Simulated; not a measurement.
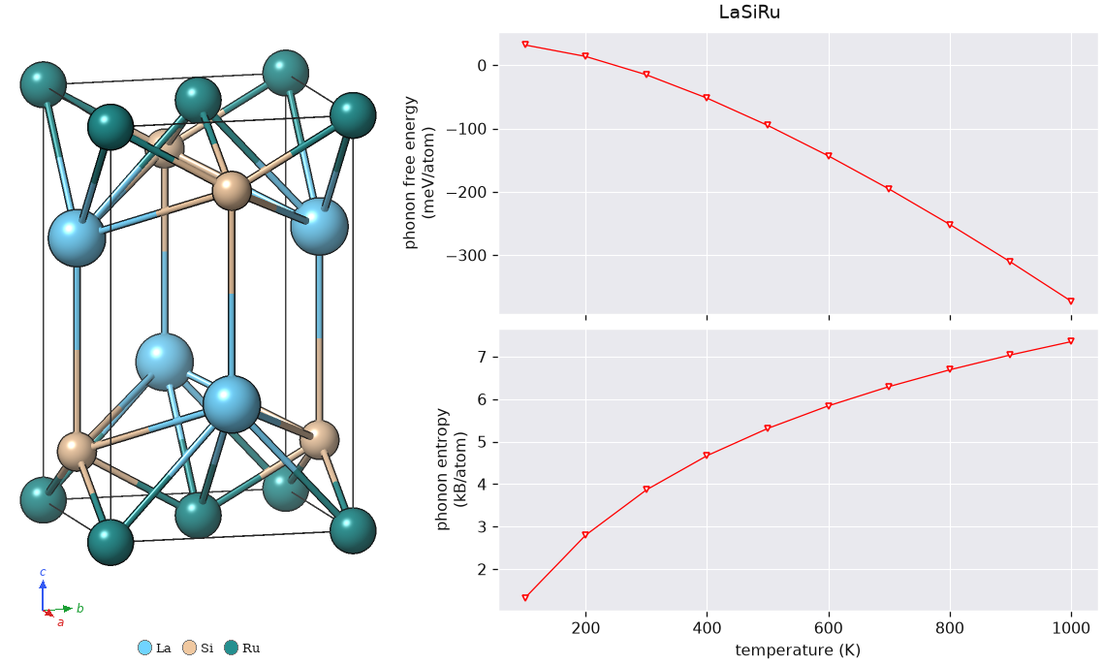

Computed with an electronic-structure code: plane-wave density functional theory, PAW datasets, Gaussian smearing 0.15 eV: harmonic lattice thermodynamics at fixed volume from displacements in the supercell given; kB is Boltzmann's constant. Level: PBEsol, no spin polarisation.

PAW set soft_2; wave cutoff 420 eV; symmetry use detected; k mesh of unit cell 8×8×6; supercell (2, 2, 1).

Cell as given: a = 4.207 Å, b = 4.207 Å, c = 7.052 Å, α = 90.00°, β = 90.00°, γ = 90.00°; 6 atoms.

Phonon free energy and phonon entropy against temperature for LaSiRu, space group P4/nmm (No. 129). The conventional cell is drawn beside the plot.

The phonon free energy falls from 32 meV/atom at temperature 100 K to −373 meV/atom at 1000 K. The phonon entropy rises from 1.324 kB/atom at temperature 100 K to 7.352 kB/atom at 1000 K. The zero point phonon energy is 36.3 meV/atom.

Caveats: a metal or a gap under 0.1 eV, low and unstable modes depend on mesh and smearing.

Timing: the PBEsol phonon run behind this took 2.9 min of wall time on 4 threads of Intel Xeon 6975P-C (Granite Rapids), with a peak memory of 4.3 GiB. The host was shared, so the time is rough. The program was a development build.
